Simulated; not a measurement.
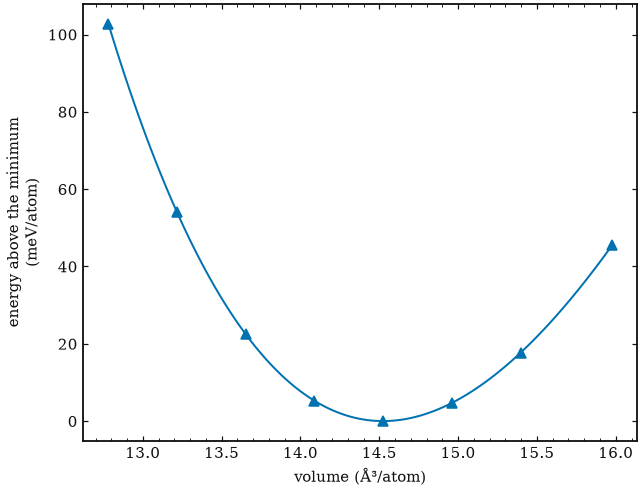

The picture above shows the energy above the minimum against volume for HgO, space group Fm-3m (No. 225).

Cell as given: a = 3.450 Å, b = 3.450 Å, c = 3.450 Å, α = 60.00°, β = 60.00°, γ = 60.00°; 2 atoms.

Calculation: third-order Birch-Murnaghan fit to density functional energies at scaled volumes of the given relaxed cell, shape and atoms relaxed at each volume (as far as symmetry leaves them free); energies count from the fitted minimum; plane waves with PAW datasets, Γ-centred k mesh. Level: PBE with D3(BJ), no spin polarisation.

- wave cutoff: 420 eV
- k mesh: 14×14×14
- occupations: Gaussian
- smearing width: 0.1 eV

Give the values behind the plot as a table.

```tsv
volume (Å³/atom)	energy above the minimum (meV/atom)
12.781	102.8
13.217	54.0
13.653	22.5
14.088	5.3
14.524	0.0
14.960	4.7
15.396	17.7
15.977	45.5
```

Wall times with 2 atoms in the input, where recorded: PBE+D3(BJ) single point (7 runs), 1.4 to 2 s each; PBE+D3(BJ) cell relaxation, 14 s. They ran on one thread of Intel Xeon 6975P-C (Granite Rapids). This isn't a like-for-like benchmark. The hosts were shared, and the program was a development build.
